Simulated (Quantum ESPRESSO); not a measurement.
Geometry relaxation of WSi₂ (part 3 of 3)

Continued. System: WSi₂ (I4/mmm, 3 atoms in the cell). Method: Kohn-Sham DFT of a periodic cell, PBEsol, GBRV 1.5 PBEsol, no spin polarisation (Quantum ESPRESSO 7.5); cutoff 761.92 eV, 7×7×7 k-mesh, fermi-dirac of 0.05 eV. The structure derives from an entry of the Crystallography Open Database.

Geometry of the input (Å; fractional positions):
```
-1.6069  1.6069  3.8758
1.6069  -1.6069  3.8758
1.6069  1.6069  -3.8758
W  0.0000  0.0000  0.0000
Si 0.6653  0.6653  -0.0000
Si 0.3347  0.3347  0.0000
```

### Log, continued
```
     Computing stress (Cartesian axis) and pressure

     negative rho (up, down):  6.690E-02 0.000E+00
          total   stress  (Ry/bohr**3)                   (kbar)     P=        6.30
  -0.00006920  -0.00000000   0.00000000          -10.18       -0.00        0.00
   0.00000000  -0.00006920   0.00000000            0.00      -10.18        0.00
   0.00000000  -0.00000000   0.00026690            0.00       -0.00       39.26

     Energy error            =      1.6E-06 Ry
     Gradient error          =      5.5E-04 Ry/Bohr

     number of scf cycles    =   2
     number of bfgs steps    =   1

     energy             old  =    -178.2646709612 Ry
     energy             new  =    -178.2646725915 Ry

     CASE: energy            _new < energy            _old

     new trust radius        =       0.0011338976 bohr
     new conv_thr            =            6.0E-12 Ry

ATOMIC_POSITIONS (bohr)
W                0.0000000000        0.0000000000        0.0000000000
Si               0.0000000000        0.0000000000        9.7477471745
Si              -0.0000000000       -0.0000000000        4.9006557428

     NEW-OLD atomic charge density approx. for the potential

     negative rho (up, down):  6.690E-02 0.000E+00

     Self-consistent Calculation

     iteration #  1     ecut=    56.00 Ry     beta= 0.50
     Davidson diagonalization with overlap
     ethr =  1.00E-06,  avg # of iterations =  2.0

     Threshold (ethr) on eigenvalues was too large:
     Diagonalizing with lowered threshold

     Davidson diagonalization with overlap
     ethr =  3.32E-10,  avg # of iterations =  3.9

     negative rho (up, down):  6.690E-02 0.000E+00

     total energy              =    -178.26467322 Ry
     estimated scf accuracy    <       0.00000009 Ry

     iteration #  2     ecut=    56.00 Ry     beta= 0.50
     Davidson diagonalization with overlap
     ethr =  4.02E-10,  avg # of iterations =  2.0

     negative rho (up, down):  6.690E-02 0.000E+00

     total energy              =    -178.26467324 Ry
     estimated scf accuracy    <       0.00000003 Ry

     iteration #  3     ecut=    56.00 Ry     beta= 0.50
     Davidson diagonalization with overlap
     ethr =  1.38E-10,  avg # of iterations =  1.9

     negative rho (up, down):  6.690E-02 0.000E+00

     total energy              =    -178.26467325 Ry
     estimated scf accuracy    <          2.8E-09 Ry

     iteration #  4     ecut=    56.00 Ry     beta= 0.50
     Davidson diagonalization with overlap
     ethr =  1.29E-11,  avg # of iterations =  1.1

     negative rho (up, down):  6.690E-02 0.000E+00

     total energy              =    -178.26467325 Ry
     estimated scf accuracy    <          2.4E-10 Ry

     iteration #  5     ecut=    56.00 Ry     beta= 0.50
     Davidson diagonalization with overlap
     ethr =  1.10E-12,  avg # of iterations =  1.4

     negative rho (up, down):  6.690E-02 0.000E+00

     End of self-consistent calculation

          k = 0.0000 0.0000 0.0000 (  1905 PWs)   bands (ev):

   -56.9892 -21.2546 -21.2313 -21.2313   2.6656   9.9255  13.2449  13.4414
    13.8993  13.8993  17.3865  19.5789  19.6935  19.8687  19.8687  21.5359
    22.6374  22.6374

          k = 0.1997 0.1997 0.0000 (  1910 PWs)   bands (ev):

   -56.9863 -21.2713 -21.2669 -21.2469   3.3176  10.4760  11.9761  12.5915
    13.6020  15.0605  15.1077  19.2433  20.2984  20.3217  20.9780  21.2848
    23.5679  23.9046

          k = 0.3994 0.3994 0.0000 (  1904 PWs)   bands (ev):

   -56.9799 -21.3537 -21.3461 -21.2303   5.0628  10.7174  10.8432  11.2656
    13.5465  14.1591  14.6942  19.2355  20.2834  20.5777  21.1578  21.1761
    22.1890  24.3300

          k = 0.5991 0.5991 0.0000 (  1916 PWs)   bands (ev):

   -56.9748 -21.4130 -21.4090 -21.2176   6.9105   9.8714  10.2467  11.2943
    12.6649  13.7623  14.9044  19.1176  19.9319  19.9322  20.9184  21.1628
    22.1540  25.2193

          k = 0.1997 0.0000 0.0828 (  1912 PWs)   bands (ev):

   -56.9877 -21.2734 -21.2516 -21.2275   3.0551   9.9383  12.1674  13.4033
    14.1549  14.3481  16.2673  18.5863  19.1431  20.7205  21.0979  21.8720
    22.7673  23.7553

          k = 0.3994 0.1997 0.0828 (  1904 PWs)   bands (ev):

   -56.9831 -21.3616 -21.2595 -21.2393   4.2957  10.0240  11.2042  12.8057
    13.2782  14.3757  14.9451  19.1763  19.5587  20.7998  21.2343  22.5834
    22.9361  24.3096

          k = 0.5991 0.3994 0.0828 (  1909 PWs)   bands (ev):

   -56.9773 -21.4215 -21.3407 -21.2247   6.3053   9.0789  10.3258  12.4297
    13.5781  13.9014  14.4332  18.7026  19.4004  19.8440  21.3820  21.9388
    23.0902  24.8572

          k = 0.7989 0.5991 0.0828 (  1922 PWs)   bands (ev):

   -56.9748 -21.4118 -21.4103 -21.2185   7.3068   8.8567  10.7647  11.5221
    12.7405  13.7739  14.5551  18.5259  19.1368  20.3668  21.4066  21.9186
    23.3321  24.0136

          k = 0.3994 0.0000 0.1656 (  1906 PWs)   bands (ev):

   -56.9845 -21.3668 -21.2449 -21.2190   4.1669   9.3952  11.2591  12.7268
    14.4077  14.5256  15.3556  18.1372  19.1532  21.0264  21.5849  22.4755
    24.1070  25.6177

          k = 0.5991 0.1997 0.1656 (  1912 PWs)   bands (ev):

   -56.9805 -21.4346 -21.2520 -21.2344   5.8511   8.1962  11.1333  12.0382
    13.9645  14.4035  14.9434  18.9081  19.4172  20.5085  21.4835  21.7540
    24.1820  25.6811

          k = 0.7989 0.3994 0.1656 (  1910 PWs)   bands (ev):

   -56.9773 -21.4216 -21.3409 -21.2267   7.1540   7.9103  10.4528  12.5303
    13.2848  14.3414  14.6345  17.4520  18.8111  20.3753  21.6091  22.8623
    24.3982  25.5051

          k = 0.1997-0.1997 0.1656 (  1902 PWs)   bands (ev):

   -56.9863 -21.2715 -21.2672 -21.2497   3.5444   9.5186  12.5294  12.9436
    13.8210  14.3204  15.4724  18.9706  19.5059  20.2836  21.4290  22.3609
    23.4057  24.0557

          k = 0.5991 0.0000 0.2484 (  1913 PWs)   bands (ev):

   -56.9819 -21.4405 -21.2394 -21.2121   5.8339   7.7691  11.1104  12.0136
    14.0306  14.1029  16.1287  19.1720  19.8472  20.3874  21.5346  22.0646
    23.7158  23.9335

          k = 0.7989 0.1997 0.2484 (  1908 PWs)   bands (ev):

   -56.9805 -21.4347 -21.2521 -21.2360   6.3466   7.6915  10.6776  12.2771
    13.9268  14.3133  15.6195  18.1661  19.3263  20.4149  21.6873  22.4035
    24.1647  25.4395

          k = 0.9986 0.3994 0.2484 (  1926 PWs)   bands (ev):

   -56.9799 -21.3530 -21.3476 -21.2348   5.8048   8.6648  11.1713  12.0909
    13.7752  14.2864  14.5987  18.1551  18.4180  20.8420  22.2571  22.9677
    23.5120  25.2857

          k = 0.1997-0.3994 0.2484 (  1910 PWs)   bands (ev):

   -56.9831 -21.3618 -21.2598 -21.2428   4.7057   9.0377  11.2134  12.9471
    13.8528  14.2967  14.8654  18.8137  19.3480  20.6414  21.5388  22.5316
    23.7694  25.1411

          k = 0.3994 0.3994 0.1656 (  1901 PWs)   bands (ev):

   -56.9799 -21.3535 -21.3465 -21.2317   5.2574   9.6766  10.9402  12.5142
    13.3953  14.0920  14.1886  19.3267  19.6008  20.4479  21.2364  22.0038
    22.4055  25.3345

          k = 0.5991 0.5991 0.1656 (  1917 PWs)   bands (ev):

   -56.9748 -21.4125 -21.4096 -21.2178   7.0339   9.5490  10.0128  11.5524
    13.0991  14.0154  14.7232  18.1037  19.4581  19.6819  21.1829  21.6980
    23.2790  25.1755

          k =-0.0000-0.0000 0.1656 (  1889 PWs)   bands (ev):

   -56.9892 -21.2582 -21.2316 -21.2316   2.9037   9.1187  13.3224  13.9349
    14.0907  14.0907  17.4212  18.6176  19.2778  19.2778  20.1353  22.6387
    23.0569  23.0569

          k = 0.5991 0.3994 0.2484 (  1909 PWs)   bands (ev):

   -56.9773 -21.4216 -21.3408 -21.2256   6.6335   8.4073  10.6508  12.7301
    13.0303  14.2797  14.5398  17.5572  19.4528  20.2679  20.7908  23.1495
    23.9668  24.9725

          k = 0.7989 0.5991 0.2484 (  1906 PWs)   bands (ev):

   -56.9748 -21.4113 -21.4108 -21.2182   7.2592   8.9324  10.3824  11.3755
    13.8595  14.1166  14.2506  17.2534  19.3302  20.1867  21.3287  21.6113
    23.7151  26.1189

          k = 0.0000-0.1997 0.2484 (  1913 PWs)   bands (ev):

   -56.9877 -21.2741 -21.2573 -21.2280   3.5135   8.6266  12.5505  13.7478
    14.3889  14.4620  16.3670  18.0662  19.0293  19.7795  21.0850  23.4046
    23.6352  23.7308

          k =-0.0000-0.3994 0.3312 (  1915 PWs)   bands (ev):

   -56.9845 -21.3671 -21.2499 -21.2194   4.7770   8.4001  10.6178  13.6289
    14.2377  14.4582  16.0068  18.0422  19.8296  20.0173  20.8199  23.2445
    23.6965  25.8544

          k = 0.1997-0.1997 0.3312 (  1916 PWs)   bands (ev):

   -56.9862 -21.2720 -21.2679 -21.2561   4.1967   8.1163  12.4105  13.2227
    14.4308  14.4547  15.6709  18.1520  18.9774  20.4272  22.1950  22.2381
    24.3755  25.3178

          k =-0.0000 0.7989-0.1656 (  1916 PWs)   bands (ev):

   -56.9819 -21.4405 -21.2413 -21.2122   6.4419   7.3948   9.8126  13.1833
    14.0104  14.1027  16.4108  19.1167  19.7435  19.8738  21.3838  22.4994
    22.5488  24.7302

          k =-1.1983-0.3994-0.1656 (  1916 PWs)   bands (ev):

   -56.9830 -21.3621 -21.2602 -21.2474   5.4493   8.0128  10.5703  13.0548
    14.1997  14.6670  15.6909  17.9053  18.9076  20.3764  21.5932  22.7202
    24.7614  25.8478

          k = 0.0000 0.5991-0.0828 (  1919 PWs)   bands (ev):

   -56.9819 -21.4403 -21.2381 -21.2120   5.4903   8.2081  10.9059  12.3540
    14.1237  14.2225  15.6973  19.1020  19.7800  20.2723  20.9215  22.8424
    23.5151  25.0719

          k = 0.1997 0.7989-0.0828 (  1917 PWs)   bands (ev):

   -56.9805 -21.4347 -21.2522 -21.2374   6.9714   7.3876   9.5689  13.3125
    13.7505  14.3418  15.7660  18.5268  19.0747  19.7424  20.8151  23.2110
    24.2359  25.5910

          k =-0.9986-0.3994-0.0828 (  1915 PWs)   bands (ev):

   -56.9799 -21.3524 -21.3484 -21.2374   6.5369   7.8509  11.1471  11.3713
    14.1866  14.4209  15.5205  17.6036  18.1075  19.7237  22.7039  23.7919
    24.4910  26.2372

          k =-0.0000 0.3994-0.0000 (  1903 PWs)   bands (ev):

   -56.9845 -21.3665 -21.2427 -21.2188   3.9534  10.0423  11.0083  12.7957
    14.3381  14.7324  14.9166  18.2529  19.1088  20.7712  21.9954  22.5441
    24.0368  24.7882

          k = 0.1997 0.5991-0.0000 (  1909 PWs)   bands (ev):

   -56.9805 -21.4345 -21.2519 -21.2338   5.6747   8.5416  10.5830  12.8286
    13.7539  14.1652  15.0298  19.2120  19.6976  19.6991  21.4769  22.0392
    24.1405  24.2153

          k = 0.3994 0.7989-0.0000 (  1920 PWs)   bands (ev):

   -56.9773 -21.4216 -21.3409 -21.2273   7.4152   7.8034  10.1167  12.5929
    13.8006  13.9093  14.3818  18.3842  18.6527  19.6946  21.4894  23.4184
    24.3664  25.6596

          k = 0.0000 0.0000 0.3312 (  1910 PWs)   bands (ev):

   -56.9891 -21.2664 -21.2322 -21.2322   3.5922   7.6501  13.0845  14.4584
    14.6520  14.6520  17.5015  18.0595  18.0595  18.6729  21.2955  23.3540
    23.9552  23.9552

          k =-0.0000-0.1997 0.4140 (  1911 PWs)   bands (ev):

   -56.9876 -21.2746 -21.2646 -21.2285   4.3712   7.1682  12.2870  13.9810
    14.8598  14.9892  16.4548  17.3769  18.5895  20.1280  21.5182  23.8806
    24.2303  24.3553

          k =-0.0000 0.9986-0.0828 (  1924 PWs)   bands (ev):

   -56.9844 -21.3673 -21.2540 -21.2197   5.6213   7.3619  10.0443  14.0338
    14.4952  14.7427  16.5169  17.6804  19.1650  19.7790  22.0272  22.4282
    23.3514  24.5991

          k =-1.1983-0.1997-0.0828 (  1915 PWs)   bands (ev):

   -56.9862 -21.2719 -21.2685 -21.2616   5.1409   6.7902  12.3265  12.6154
    15.3011  15.3268  16.0673  16.8118  18.3831  21.7381  22.3848  23.0724
    23.1598  24.3747

          k = 0.0000 0.7989-0.0000 (  1911 PWs)   bands (ev):

   -56.9819 -21.4405 -21.2421 -21.2123   6.8812   7.2589   9.0949  13.6270
    14.0278  14.3938  16.4046  18.6961  19.3622  20.4930  21.2121  21.2307
    23.6348  24.9206

          k = 0.1997 0.9986-0.0000 (  1919 PWs)   bands (ev):

   -56.9830 -21.3622 -21.2603 -21.2496   6.0747   7.3039  10.2606  13.0028
    14.5108  14.8717  16.2521  17.3604  18.8400  20.2494  20.8781  23.7833
    24.6495  25.2624

          k =-0.0000-0.0000 0.4968 (  1918 PWs)   bands (ev):

   -56.9890 -21.2729 -21.2327 -21.2327   4.6279   6.1810  12.9162  14.2266
    15.5320  15.5320  16.7673  16.7673  17.5684  20.5309  22.6861  22.7763
    24.8621  25.0909

          k =-0.0000 1.1983-0.0000 (  1916 PWs)   bands (ev):

   -56.9876 -21.2746 -21.2681 -21.2288   5.2274   6.1052  12.1461  13.7796
    15.3535  15.8210  16.4221  16.4582  18.0761  21.7429  22.1046  22.5625
    24.4503  24.5101

     the Fermi energy is    16.7433 ev

!    total energy              =    -178.26467325 Ry
     estimated scf accuracy    <          3.1E-12 Ry
     smearing contrib. (-TS)   =      -0.00016367 Ry
     internal energy E=F+TS    =    -178.26450957 Ry

     The total energy is F=E-TS. E is the sum of the following terms:
     one-electron contribution =     -29.48258497 Ry
     hartree contribution      =      26.95334867 Ry
     xc contribution           =     -49.97871381 Ry
     ewald contribution        =    -125.75655946 Ry

     convergence has been achieved in   5 iterations

     negative rho (up, down):  6.690E-02 0.000E+00

     Forces acting on atoms (cartesian axes, Ry/au):

     atom    1 type  1   force =     0.00000000    0.00000000    0.00000000
     atom    2 type  2   force =     0.00000000    0.00000000    0.00002589
     atom    3 type  2   force =     0.00000000   -0.00000000   -0.00002589

     Total force =     0.000037     Total SCF correction =     0.000000

     Computing stress (Cartesian axis) and pressure

     negative rho (up, down):  6.690E-02 0.000E+00
          total   stress  (Ry/bohr**3)                   (kbar)     P=        6.18
  -0.00006985   0.00000000  -0.00000000          -10.27        0.00       -0.00
   0.00000000  -0.00006985  -0.00000000            0.00      -10.27       -0.00
  -0.00000000  -0.00000000   0.00026580           -0.00       -0.00       39.10

     Energy error            =      6.5E-07 Ry
     Gradient error          =      2.6E-05 Ry/Bohr

     bfgs converged in   3 scf cycles and   2 bfgs steps
     (criteria: energy <  1.0E-05 Ry, force <  4.0E-04 Ry/Bohr)

     End of BFGS Geometry Optimization

     Final energy             =    -178.2646732464 Ry

     File ./tmp/pwscf.bfgs deleted, as requested
Begin final coordinates

ATOMIC_POSITIONS (bohr)
W                0.0000000000        0.0000000000        0.0000000000
Si               0.0000000000        0.0000000000        9.7477471745
Si              -0.0000000000       -0.0000000000        4.9006557428
End final coordinates

=------------------------------------------------------------------------------=
   JOB DONE.
=------------------------------------------------------------------------------=
```

### Trajectory as extended XYZ (Å, eV, eV/Å), 3 frames, from step=0 to step=2
```
3
Lattice="-1.6069 1.6069 3.8758 1.6069 -1.6069 3.8758 1.6069 1.6069 -3.8758" Properties=species:S:1:pos:R:3:forces:R:3 step=0 energy=-2425.41441
W     0.0000    0.0000    0.0000    0.0000   0.0000   0.0000
Si    0.0000    0.0000    5.1571    0.0000   0.0000   0.0265
Si    0.0000    0.0000    2.5945    0.0000   0.0000  -0.0265
3
Lattice="-1.6069 1.6069 3.8758 1.6069 -1.6069 3.8758 1.6069 1.6069 -3.8758" Properties=species:S:1:pos:R:3:forces:R:3 step=1 energy=-2425.41443
W     0.0000    0.0000    0.0000    0.0000   0.0000   0.0000
Si    0.0000    0.0000    5.1577    0.0000   0.0000   0.0142
Si    0.0000    0.0000    2.5939    0.0000   0.0000  -0.0142
3
Lattice="-1.6069 1.6069 3.8758 1.6069 -1.6069 3.8758 1.6069 1.6069 -3.8758" Properties=species:S:1:pos:R:3:forces:R:3 step=2 energy=-2425.41444
W     0.0000    0.0000    0.0000    0.0000   0.0000   0.0000
Si    0.0000    0.0000    5.1583    0.0000   0.0000   0.0007
Si    0.0000    0.0000    2.5933    0.0000   0.0000  -0.0007
```

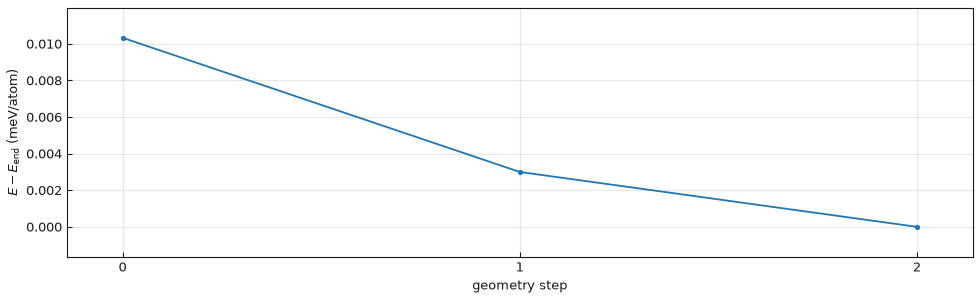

**Figure 1.** Progress of the relaxation, step by step (steps are counted from 0). Over 2 geometry steps the energy falls by next to nothing (0.0 meV per atom). The largest force component goes from 0.027 to 0.00067 eV/Å. No atom moves by more than 0.005 Å. The lattice vectors keep their values. The space group stays I4/mmm (No. 139). (Atoms are counted from 1 in the order of the input.)

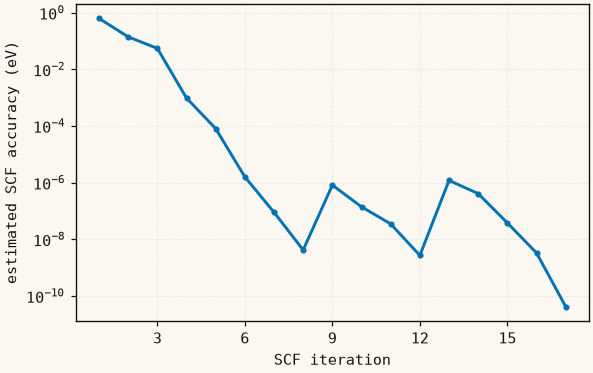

**Figure 2.** Convergence of the self-consistent field: estimated SCF accuracy against the iteration. The field takes 17 iterations in all.

Timing: the PBEsol relaxation behind this (3 atoms in its input) needed 58 s on 2 MPI ranks of Intel Xeon at 2.7 GHz. The command was `OMP_NUM_THREADS=1 mpirun -n 2 pw.x -nk 2 -in pw.in > pw.out`. The host was shared with other jobs.
